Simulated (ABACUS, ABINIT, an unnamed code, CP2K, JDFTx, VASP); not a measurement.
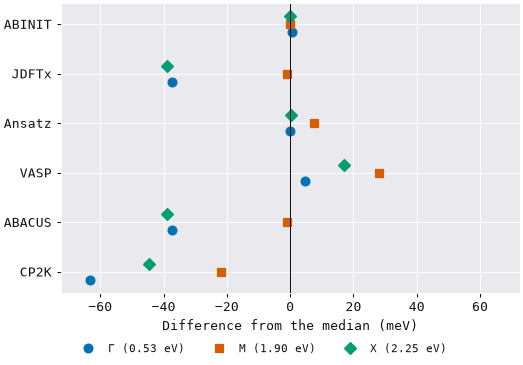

Lowest conduction level at each named k point, counted from the valence-band top at Γ, for Cu$_{2}$O, space group Pn-3m, 6 atoms in the cell; cubic a = 4.260 Å. Six programs ran PBE (no spin polarisation, no spin-orbit coupling) on the same cell and 6×6×6 k mesh. The plot shows each result less the median of the plane-wave runs, which the legend gives.

Question: What spread should one expect between these programs?

Answer: The plane-wave programs (unnamed code, VASP, ABACUS, ABINIT and JDFTx) agree within 56 meV at these points; their potentials differ as well, also in the shells treated as valence. CP2K departs by up to −63 meV (at Γ).

| program | kind | valence electrons | Γ (eV) | M (eV) | X (eV) |
| --- | --- | --- | --- | --- | --- |
| CP2K | local basis | 56 | 0.471 | 1.875 | 2.206 |
| ABACUS | plane waves | 88 | 0.497 | 1.896 | 2.212 |
| VASP | plane waves | 56 | 0.539 | 1.925 | 2.268 |
| unnamed code | plane waves | 88 | 0.534 | 1.904 | 2.251 |
| JDFTx | plane waves | 88 | 0.497 | 1.896 | 2.212 |
| ABINIT | plane waves | 88 | 0.535 | 1.897 | 2.251 |

Settings. POTENTIAL_UZH Cu GTH-PBE-q11, O GTH-PBE-q6; TZVP-MOLOPT-PBE-GTH basis, Fermi-Dirac smearing of 0.1 eV (CP2K 2026.2). PseudoDojo NC SR 0.4.1 PBE standard, 1252 eV cutoff, Fermi-Dirac smearing of 0.05 eV (ABACUS). VASP PAW PBE potentials, release 64 (Cu, O), 520 eV cutoff, Fermi-Dirac smearing of 0.05 eV (VASP 6.6.1). Unnamed-code PAW, 420 eV cutoff, Fermi-Dirac smearing of 0.05 eV (unnamed code). PseudoDojo-SR-PBE-0.5-standard, 1252 eV cutoff, Fermi-Dirac smearing of 0.05 eV (JDFTx). JTH PAW PBE v2.0, 707 eV cutoff, Fermi-Dirac smearing of 0.05 eV (ABINIT 10.8.3 (patched build)).

LDA, GGA and most meta-GGA functionals understate gaps. CP2K: the basis of atomic orbitals isn't converged, which shifts gaps and empty levels.

Time and hardware:

|  | unnamed code | VASP | ABACUS | ABINIT | JDFTx | CP2K |
| --- | --- | --- | --- | --- | --- | --- |
| wall time | 3.6 s | — | — | — | — | — |
| run on | 2 threads | 1 core | 4 cores (one MPI rank each) | 1 thread | 1 thread | 2 threads |
| processor | Intel Xeon at 2.7 GHz | Intel Xeon Platinum 8559C (Emerald Rapids) | Intel Xeon Platinum 8488C (Sapphire Rapids) | Arm Neoverse V1 | Arm Neoverse V1 | AMD EPYC 7R43 (Zen 3) |
| launch command | `dft run input.yaml --threads 2 --pin off --max-ram 5120MiB --backend cpu --events-out ev --progress --plain --runs-dir out` | `mpirun -np 1 vasp_std > vasp.out` | `OMP_NUM_THREADS=1 mpirun -np 4 abacus > log` | `abinit run.abi > log 2>&1` | `jdftx -c 1 -i Cu2O.in -o Cu2O.out` | `OMP_NUM_THREADS=2 cp2k.psmp -i cu2o_eos.inp -o cu2o_eos.out` |

Each run was timed once on a host shared with other jobs, which can slow it. A run may also have computed things that aren't shown. The unnamed code was a development build.
